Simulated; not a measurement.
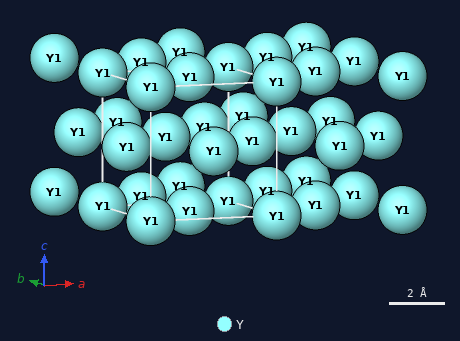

Reference structure: a symmetric starting cell of Y. The picture is a spheres-only view of the conventional cell (4 times the calculation's cell), repeated 2 × 2 × 1 with one cell outlined, seen slightly off an axis. Lengths and directions refer to the drawn axes.

Computed with an electronic-structure code, DFT PBE, scalar-relativistic, plane waves, PAW. Settings: plane-wave cutoff 420 eV; k-point mesh 14 × 14 × 14; occupations gaussian; smearing width 0.1 eV; no spin polarisation.

Now this is done to it. All lengths are scaled by +2.0 % (volume +6.0 %), the atoms keeping their fractional coordinates. No relaxation follows. The starting cell wasn't computed here and needn't be at equilibrium, so the pressure needn't be due to the change alone.

> What does the calculation give for the changed structure?

The pressure is −0.1 GPa (not all of it need come from the change, since the unchanged cell can be under pressure at this level too). All forces vanish by symmetry. Near-neighbour distances before and after: Y–Y 3.514 → 3.583 Å. The space group stays Fm-3m (No. 225).

The changed structure in the same view:

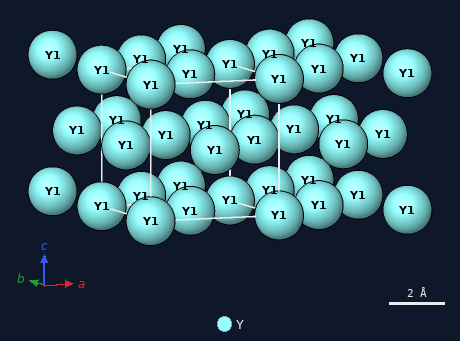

Timing: the PBE single point behind this took 2.3 s of wall time on one thread (processor not recorded). Launch command: `dft run input.yaml --threads 1 --pin off --max-ram 1331MiB --backend cpu --events-out ev --progress --plain --runs-dir out`. The program was a development build.
